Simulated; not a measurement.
Co3W

Input

```
crystal:
  lattice:
    - [5.1199999708, 0.0, 0.0]
    - [-2.5599999854, 4.4340500421, 0.0]
    - [0.0, 0.0, 4.12]
  atoms:
    - { symbol: Co, position: [0.833, 0.666, 0.25], spin: 0.92 }
    - { symbol: Co, position: [0.167, 0.833, 0.75], spin: 0.92 }
    - { symbol: Co, position: [0.334, 0.167, 0.25], spin: 0.92 }
    - { symbol: Co, position: [0.167, 0.334, 0.75], spin: 0.92 }
    - { symbol: Co, position: [0.833, 0.167, 0.25], spin: 0.92 }
    - { symbol: Co, position: [0.666, 0.833, 0.75], spin: 0.92 }
    - { symbol: W, position: [0.3333333333, 0.6666666667, 0.25], spin: -0.29 }
    - { symbol: W, position: [0.6666666667, 0.3333333333, 0.75], spin: -0.29 }
basis:
  ecutwfc: 500
kpoints:
  mp_grid: { grid: [12, 12, 10] }
hamiltonian:
  xc: r2scan
scf:
  occupations: { method: gaussian, width: 0.1 }
output:
  forces: true
  stress: true
  eigenvalues: true
  populations: true
  write_density: true
  write_potential: true
  elf: true
  volumetric_format: npy
magnetization:
  spin_polarized: true
relax:
  adjacent_minimum: "off"
  f_tol: 0.005
  max_steps: 80
  cell: { stress_tol: 0.05 }
```

Launched as:

```sh
dft run input.yaml --threads 2 --pin off --max-ram 5120MiB --backend cpu --events-out ev --progress --plain --runs-dir out
```

Below, planes, directions and counts refer to the conventional cell (a = 5.05 Å, b = 5.05 Å, c = 4.11 Å, α = 90.00°, β = 90.00°, γ = 120.00°).

The fields are those of the run's last geometry, not of the input's.

Space group P6₃/mmc; spin-polarised.

These are results of DFT r2SCAN, scalar-relativistic, plane waves, PAW, not measurements.

Predict the valence pseudo-density, electron localisation function and spin density between the atoms.

Answer. Co–W (2.53 Å): the density is about 0.44 e/Å³ at the midpoint; the ELF is about 0.30 at the midpoint: no localised pair shows between them.
The spin density sits on Co: +0.8 μB (×6) in one cell of 8 atoms, with smaller moments on W (up to −0.24 μB): parallel moments on the main sites in this solution. The cell of the calculation (8 atoms) carries 3.5 μB of net spin moment.

Metal or insulator at this level of theory?

Answer. It has no gap at the Fermi level at this level of theory.

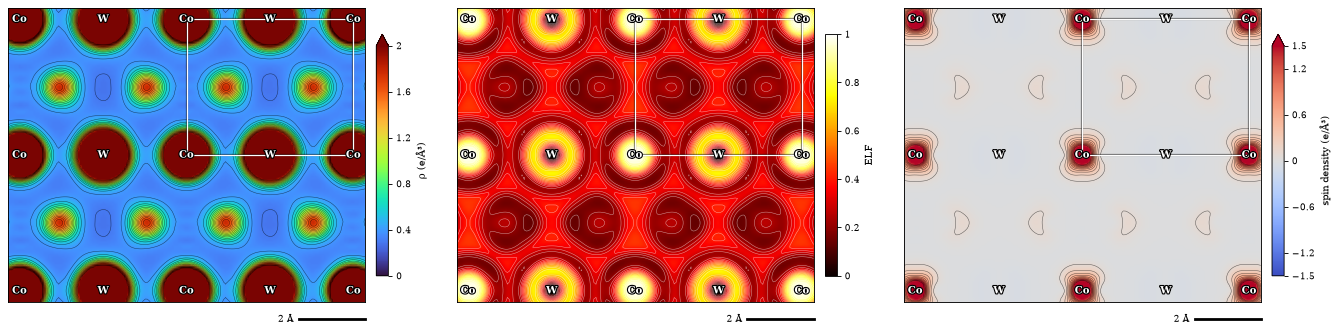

Computed valence pseudo-density, electron localisation function and spin density on the (100) plane of the conventional cell, in this order. Atoms just off the plane (Co, 0.7 Å away) can leave unmarked features too.

Core electrons are frozen (PAW), and the valence fields are smoothed inside the atomic spheres.
